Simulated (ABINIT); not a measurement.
## Optical-spectrum calculation of CdTe (part 2 of 2)

Continued. System: CdTe (2 atoms in the cell). Method: Kohn-Sham DFT of a periodic cell, PBEsol, PseudoDojo NC SR PBEsol v0.4.1 standard, no spin polarisation (ABINIT 10.8.3); cutoff 1278.94 eV, 6×6×6 k-mesh, fixed occupations. The structure derives from an entry of the Crystallography Open Database.

Geometry of the input (Å; fractional positions):
```
0.0000  3.2050  3.2050
3.2050  0.0000  3.2050
3.2050  3.2050  0.0000
Te 0.7500  0.7500  0.7500
Cd 0.0000  0.0000  0.0000
```

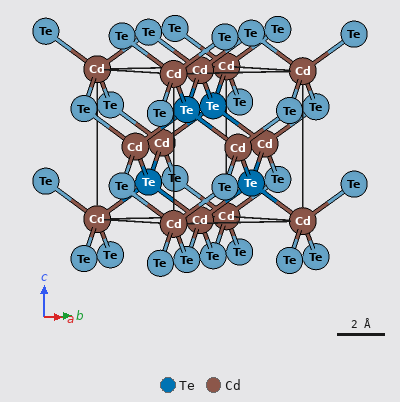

The input geometry (ball-and-stick view of the cell 4 times as large as that of the calculation, set on its symmetry axes, seen at an oblique angle; neighbours outside the cell are drawn fainter).

**What the program printed, continued**
```
     iter   Etot(hartree)      deltaE(h)  residm     vres2
 ETOT  1  -267.99418007203    -2.680E+02 7.360E+00 4.394E+04
 ETOT  2  -272.58716283571    -4.593E+00 3.224E+00 8.023E+04
 ETOT  3  -278.76498624806    -6.178E+00 4.740E-01 1.270E+04
 ETOT  4  -279.46162111062    -6.966E-01 1.252E-01 5.334E+03
 ETOT  5  -279.71175112479    -2.501E-01 7.764E-02 2.388E+03
 ETOT  6  -279.82152744201    -1.098E-01 6.029E-03 1.106E+03
 ETOT  7  -279.87800104070    -5.647E-02 4.417E-03 4.247E+02
 ETOT  8  -279.91307491614    -3.507E-02 1.708E-03 1.728E+01
 ETOT  9  -279.90827559771     4.799E-03 2.849E-04 7.287E+01
 ETOT 10  -279.91462319656    -6.348E-03 2.688E-04 4.259E-02
 ETOT 11  -279.91464865888    -2.546E-05 3.072E-05 1.214E-03
 ETOT 12  -279.91464895074    -2.919E-07 8.739E-06 3.780E-03
 ETOT 13  -279.91464948001    -5.293E-07 2.745E-06 3.647E-04
 ETOT 14  -279.91464943711     4.290E-08 8.059E-07 9.809E-04
 ETOT 15  -279.91464949718    -6.007E-08 2.606E-07 3.955E-04
 ETOT 16  -279.91464952562    -2.844E-08 7.000E-08 8.078E-05
 ETOT 17  -279.91464953286    -7.241E-09 2.567E-08 3.454E-06
 ETOT 18  -279.91464953291    -5.491E-11 5.887E-09 4.510E-06
 ETOT 19  -279.91464953334    -4.278E-10 2.259E-09 5.287E-09
 ETOT 20  -279.91464953339    -4.781E-11 5.452E-10 4.804E-11
 ETOT 21  -279.91464953338     5.457E-12 2.078E-10 1.160E-10
 ETOT 22  -279.91464953339    -7.560E-12 4.906E-11 4.525E-13

 At SCF step   22       vres2   =  4.53E-13 < tolvrs=  1.00E-12 =>converged.

 Cartesian components of stress tensor (hartree/bohr^3)
  sigma(1 1)= -5.06190393E-05  sigma(3 2)=  0.00000000E+00
  sigma(2 2)= -5.06190393E-05  sigma(3 1)=  0.00000000E+00
  sigma(3 3)= -5.06190393E-05  sigma(2 1)=  0.00000000E+00

--- !ResultsGS
iteration_state: {dtset: 1, }
comment   : Summary of ground state results
lattice_vectors:
- [  0.0000000,   6.0565722,   6.0565722, ]
- [  6.0565722,   0.0000000,   6.0565722, ]
- [  6.0565722,   6.0565722,   0.0000000, ]
lattice_lengths: [   8.56529,    8.56529,    8.56529, ]
lattice_angles: [ 60.000,  60.000,  60.000, ] # degrees, (23, 13, 12)
lattice_volume:   4.4433518E+02
convergence: {deltae: -7.560E-12, res2:  4.525E-13, residm:  4.906E-11, diffor: null, }
etotal    :  -2.79914650E+02
entropy   :   0.00000000E+00
fermie    :   1.55610263E-01
cartesian_stress_tensor: # hartree/bohr^3
- [ -5.06190393E-05,   0.00000000E+00,   0.00000000E+00, ]
- [  0.00000000E+00,  -5.06190393E-05,   0.00000000E+00, ]
- [  0.00000000E+00,   0.00000000E+00,  -5.06190393E-05, ]
pressure_GPa:   1.4893E+00
xred      :
- [  7.5000E-01,   7.5000E-01,   7.5000E-01, Te]
- [  0.0000E+00,   0.0000E+00,   0.0000E+00, Cd]
cartesian_forces: # hartree/bohr
- [ -0.00000000E+00,  -0.00000000E+00,  -0.00000000E+00, ]
- [ -0.00000000E+00,  -0.00000000E+00,  -0.00000000E+00, ]
force_length_stats: {min:   0.00000000E+00, max:   0.00000000E+00, mean:   0.00000000E+00, }
...

 Integrated electronic density in atomic spheres:
 ------------------------------------------------
 Atom  Sphere_radius  Integrated_density
    1        2.00000         11.96197393
    2        2.00000         17.15803573
================================================================================

 ----iterations are completed or convergence reached----

 Mean square residual over all n,k,spin=   97.432E-15; max=  49.061E-12
 reduced coordinates (array xred) for    2 atoms
       0.750000000000      0.750000000000      0.750000000000
       0.000000000000      0.000000000000      0.000000000000
 rms dE/dt=  0.0000E+00; max dE/dt=  0.0000E+00; dE/dt below (all hartree)
    1       0.000000000000      0.000000000000      0.000000000000
    2       0.000000000000      0.000000000000      0.000000000000

 cartesian coordinates (angstrom) at end:
    1      4.80749999680422     4.80749999680422     4.80749999680422
    2      0.00000000000000     0.00000000000000     0.00000000000000

 cartesian forces (hartree/bohr) at end:
    1     -0.00000000000000    -0.00000000000000    -0.00000000000000
    2     -0.00000000000000    -0.00000000000000    -0.00000000000000
 frms,max,avg= 0.0000000E+00 0.0000000E+00   0.000E+00  0.000E+00  0.000E+00 h/b

 cartesian forces (eV/Angstrom) at end:
    1     -0.00000000000000    -0.00000000000000    -0.00000000000000
    2     -0.00000000000000    -0.00000000000000    -0.00000000000000
 frms,max,avg= 0.0000000E+00 0.0000000E+00   0.000E+00  0.000E+00  0.000E+00 e/A
 length scales=  8.565286588300  8.565286588300  8.565286588300 bohr
              =  4.532554464307  4.532554464307  4.532554464307 angstroms
 Fermi (or HOMO) energy (hartree) =   0.15561   Average Vxc (hartree)=  -0.34487
 Eigenvalues (hartree) for nkpt=  28  k points:
 kpt#   1, nband= 18, wtk=  0.02778, kpt= -0.0833 -0.1667  0.0000 (reduced coord)
  -3.59434   -2.16439   -2.16439   -2.16439   -1.16875   -1.16874   -1.16874   -1.16840
  -1.16840   -0.25749   -0.14830   -0.14813   -0.14662   -0.13865   -0.13825    0.10005
   0.14314    0.14564
 prteigrs : prtvol=0 or 1, do not print more k-points.

--- !EnergyTerms
iteration_state     : {dtset: 1, }
comment             : Components of total free energy in Hartree
kinetic             :  1.18248999604753E+02
hartree             :  9.37433720540111E+01
xc                  : -4.84502545027387E+01
Ewald energy        : -1.45334209186935E+02
psp_core            :  4.86881787656825E+00
local_psp           : -2.77463641910241E+02
non_local_psp       : -2.55277334688075E+01
total_energy        : -2.79914649533391E+02
total_energy_eV     : -7.61686564436149E+03
band_energy         : -3.33051171582852E+01
...

 Cartesian components of stress tensor (hartree/bohr^3)
  sigma(1 1)= -5.06190393E-05  sigma(3 2)=  0.00000000E+00
  sigma(2 2)= -5.06190393E-05  sigma(3 1)=  0.00000000E+00
  sigma(3 3)= -5.06190393E-05  sigma(2 1)=  0.00000000E+00

-Cartesian components of stress tensor (GPa)         [Pressure=  1.4893E+00 GPa]
- sigma(1 1)= -1.48926355E+00  sigma(3 2)=  0.00000000E+00
- sigma(2 2)= -1.48926355E+00  sigma(3 1)=  0.00000000E+00
- sigma(3 3)= -1.48926355E+00  sigma(2 1)=  0.00000000E+00

================================================================================
== DATASET  2 ==================================================================

--- !DatasetInfo
iteration_state: {dtset: 2, }
dimensions: {natom: 2, nkpt: 28, mband: 28, nsppol: 1, nspinor: 1, nspden: 1, mpw: 6855, }
cutoff_energies: {ecut:  47.0, pawecutdg:  -1.0, }
electrons: {nelect:   3.60000000E+01, charge:   0.00000000E+00, occopt:   1.00000000E+00, tsmear:   1.00000000E-02, }
meta: {optdriver: 0, ionmov: 0, optcell: 0, iscf: -2, paral_kgb: 0, }
...

 mkfilename : getden/=0, take file _DEN from output of DATASET   1.

 Real(R)+Recip(G) space primitive vectors, cartesian coordinates (Bohr,Bohr^-1):
 R(1)=  0.0000000  6.0565722  6.0565722  G(1)= -0.0825549  0.0825549  0.0825549
 R(2)=  6.0565722  0.0000000  6.0565722  G(2)=  0.0825549 -0.0825549  0.0825549
 R(3)=  6.0565722  6.0565722  0.0000000  G(3)=  0.0825549  0.0825549 -0.0825549
 Unit cell volume ucvol=  4.4433518E+02 bohr^3
 Angles (23,13,12)=  6.00000000E+01  6.00000000E+01  6.00000000E+01 degrees

 getcut: wavevector=  0.0000  0.0000  0.0000  ngfft=  54  54  54
         ecut(hartree)=     47.000   => boxcut(ratio)=   2.04356
--------------------------------------------------------------------------------

================================================================================
 Non-SCF case, kpt    1 ( -0.08333 -0.16667  0.00000), residuals and eigenvalues=
  8.96E-13  6.52E-13  3.09E-13  8.87E-13  3.70E-13  1.79E-13  4.24E-13  9.68E-14
  6.06E-13  7.82E-13  3.37E-13  6.73E-13  3.48E-13  1.91E-13  6.43E-13  6.62E-13
  1.21E-13  5.95E-13  6.28E-13  6.95E-13  9.12E-13  9.23E-14  8.43E-13  3.44E-13
  3.54E-11  5.76E-11  5.61E-09  1.17E-06
 -3.5943E+00 -2.1644E+00 -2.1644E+00 -2.1644E+00 -1.1687E+00 -1.1687E+00
 -1.1687E+00 -1.1684E+00 -1.1684E+00 -2.5749E-01 -1.4830E-01 -1.4813E-01
 -1.4662E-01 -1.3865E-01 -1.3825E-01  1.0005E-01  1.4314E-01  1.4564E-01
  2.3471E-01  3.0792E-01  3.4653E-01  3.4741E-01  4.4281E-01  4.7772E-01
  4.9754E-01  5.2851E-01  5.6711E-01  5.9411E-01
 prteigrs : prtvol=0 or 1, do not print more k-points.

--- !ResultsGS
iteration_state: {dtset: 2, }
comment   : Summary of ground state results
lattice_vectors:
- [  0.0000000,   6.0565722,   6.0565722, ]
- [  6.0565722,   0.0000000,   6.0565722, ]
- [  6.0565722,   6.0565722,   0.0000000, ]
lattice_lengths: [   8.56529,    8.56529,    8.56529, ]
lattice_angles: [ 60.000,  60.000,  60.000, ] # degrees, (23, 13, 12)
lattice_volume:   4.4433518E+02
convergence: {deltae:  0.000E+00, res2:  0.000E+00, residm:  9.988E-13, diffor:  0.000E+00, }
etotal    :  -2.79914650E+02
entropy   :   0.00000000E+00
fermie    :   1.55610263E-01
cartesian_stress_tensor: null
pressure_GPa: null
xred      :
- [  7.5000E-01,   7.5000E-01,   7.5000E-01, Te]
- [  0.0000E+00,   0.0000E+00,   0.0000E+00, Cd]
cartesian_forces: null
force_length_stats: {min: null, max: null, mean: null, }
...

 Integrated electronic density in atomic spheres:
 ------------------------------------------------
 Atom  Sphere_radius  Integrated_density
    1        2.00000         11.96197393
    2        2.00000         17.15803573
================================================================================

 ----iterations are completed or convergence reached----

 Mean square residual over all n,k,spin=   53.425E-14; max=  99.881E-14
 reduced coordinates (array xred) for    2 atoms
       0.750000000000      0.750000000000      0.750000000000
       0.000000000000      0.000000000000      0.000000000000

 cartesian coordinates (angstrom) at end:
    1      4.80749999680422     4.80749999680422     4.80749999680422
    2      0.00000000000000     0.00000000000000     0.00000000000000
 length scales=  8.565286588300  8.565286588300  8.565286588300 bohr
              =  4.532554464307  4.532554464307  4.532554464307 angstroms
 Eigenvalues (hartree) for nkpt=  28  k points:
 kpt#   1, nband= 28, wtk=  0.02778, kpt= -0.0833 -0.1667  0.0000 (reduced coord)
  -3.59434   -2.16439   -2.16439   -2.16439   -1.16875   -1.16874   -1.16874   -1.16840
  -1.16840   -0.25749   -0.14830   -0.14813   -0.14662   -0.13865   -0.13825    0.10005
   0.14314    0.14564    0.23471    0.30792    0.34653    0.34741    0.44281    0.47772
   0.49754    0.52851    0.56711    0.59411
 prteigrs : prtvol=0 or 1, do not print more k-points.

================================================================================
== DATASET  3 ==================================================================

--- !DatasetInfo
iteration_state: {dtset: 3, }
dimensions: {natom: 2, nkpt: 28, mband: 24, nsppol: 1, nspinor: 1, nspden: 1, mpw: 6855, }
cutoff_energies: {ecut:  47.0, pawecutdg:  -1.0, }
electrons: {nelect:   3.60000000E+01, charge:   0.00000000E+00, occopt:   1.00000000E+00, tsmear:   1.00000000E-02, }
meta: {optdriver: 8, wfk_task: 7, }
...

 mkfilename : getwfk/=0, take file _WFK from output of DATASET   2.

--------------------------------------------------------------------------------

 Computation of velocity matrix elements (DDK)

 Parameters extracted from the Abinit header:
    ecut:     47.0
    nkpt:    864
    mband:   28
    nsppol:  1
    nspinor: 1
    useylm:  0
    inclvkb: 2
    bmin: 1, bmax: 28
    Computing diagonal and off-diagonal matrix elements
    Between band index bmin: 1, bmax: 28

== END DATASET(S) ==============================================================
================================================================================

 -outvars: echo values of variables after computation  --------
            acell      8.5652865883E+00  8.5652865883E+00  8.5652865883E+00 Bohr
           etotal1    -2.7991464953E+02
           etotal3     0.0000000000E+00
            fcart1    -0.0000000000E+00 -0.0000000000E+00 -0.0000000000E+00
                      -0.0000000000E+00 -0.0000000000E+00 -0.0000000000E+00
            fcart3     0.0000000000E+00  0.0000000000E+00  0.0000000000E+00
                       0.0000000000E+00  0.0000000000E+00  0.0000000000E+00
            rprim      0.0000000000E+00  7.0710678120E-01  7.0710678120E-01
                       7.0710678120E-01  0.0000000000E+00  7.0710678120E-01
                       7.0710678120E-01  7.0710678120E-01  0.0000000000E+00
           strten1    -5.0619039345E-05 -5.0619039345E-05 -5.0619039345E-05
                       0.0000000000E+00  0.0000000000E+00  0.0000000000E+00
           strten3     0.0000000000E+00  0.0000000000E+00  0.0000000000E+00
                       0.0000000000E+00  0.0000000000E+00  0.0000000000E+00
           xangst      4.8074999968E+00  4.8074999968E+00  4.8074999968E+00
                       0.0000000000E+00  0.0000000000E+00  0.0000000000E+00
             xred      7.5000000000E-01  7.5000000000E-01  7.5000000000E-01
                       0.0000000000E+00  0.0000000000E+00  0.0000000000E+00
 Calculation completed.
```

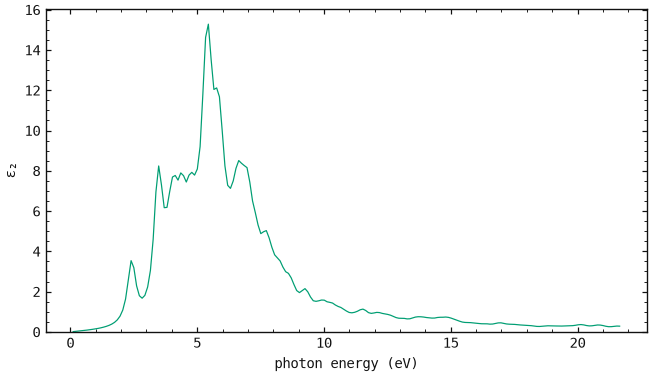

Imaginary part of the dielectric function (first component that the program prints). The highest peak, 15.3, lies at 5.44 eV.

**Key numbers**

- outcome: converged
- space group (tolerance 0.01 Å): F-43m (216)
- electrons treated: 36
- free energy: −7616.8656 eV
- Fermi energy: 4.234 eV
- pressure: 1.49 GPa
- largest force (length of the vector): under 0.001 eV/Å

Points of doubt noted for this run: second order with scissor.

Hardware: one thread of Arm Neoverse V2. The host was shared with other jobs.
